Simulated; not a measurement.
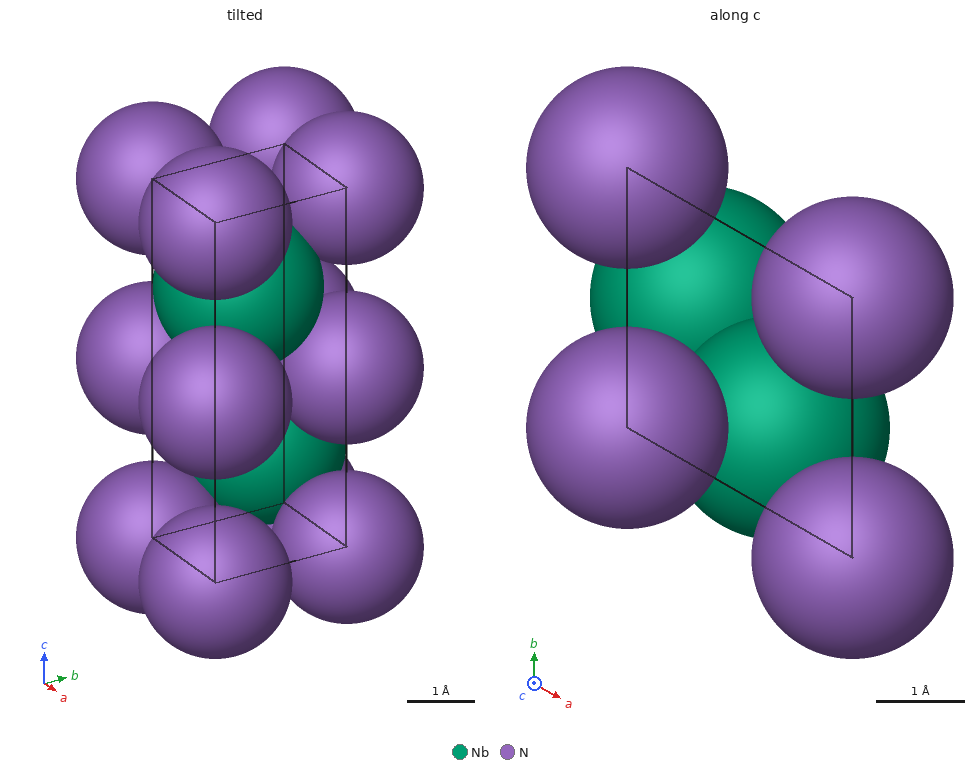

A space-filling rendering, viewed slightly off an axis and along the c axis. The edges of the conventional unit cell are marked.

NbN, anti-NiAs type, space group P6_3/mmc (No. 194), a = 2.983 Å, b = 2.983 Å, c = 5.569 Å, α = 90.00°, β = 90.00°, γ = 120.00°. The initial geometry was a structure as deposited in the Crystallography Open Database. Earlier steps of the study may have refined or changed the cell and positions. The program was used for an electronic-structure calculation on it.

This one geometry was computed with an electronic-structure code (DFT, plane waves, PAW) at four levels of theory: PBE with spin-orbit coupling, PBE, LDA and r2SCAN.

Q: Which level gives the highest pressure at this volume, and what does that say about its equilibrium volume?

A: Highest: PBE with spin-orbit coupling (0.0 GPa) and PBE (0.0 GPa), which points to the largest equilibrium volume. Lowest, with the smallest volume: LDA (-14.5 GPa). Levels within 0.5 GPa of each other can't be told apart.

Q: How does the band gap change with the level of theory?

A: All levels give a metal.

Q: Collect the results in a table.

A:
| level | cutoff (eV) | k-mesh of the run's cell | gap (eV) | pressure (GPa) |
| --- | --- | --- | --- | --- |
| PBE with spin-orbit coupling | 420 | 18×18×8 | metal | 0.0 |
| PBE | 420 | 18×18×8 | metal | 0.0 |
| LDA | 420 | 18×18×8 | metal | -14.5 |
| r2SCAN | 500 | 18×18×8 | metal | -2.3 |

Gaps are taken on the k-mesh, the band path or extra points of each run.

Wall-clock times with 4 atoms in the input: PBE single point, 49 s; LDA single point, 52 s; r2SCAN single point, 86 s; PBE single point with spin-orbit coupling, 1.8 min. They ran on one thread of Arm Neoverse V2 or Intel Xeon at 2.7 GHz. Launch command: `dft run input.yaml --threads 1 --pin off --max-ram 2560MiB --backend cpu --events-out ev --progress --plain --runs-dir out`. This isn't a like-for-like benchmark. The hosts were shared, and the program was a development build.
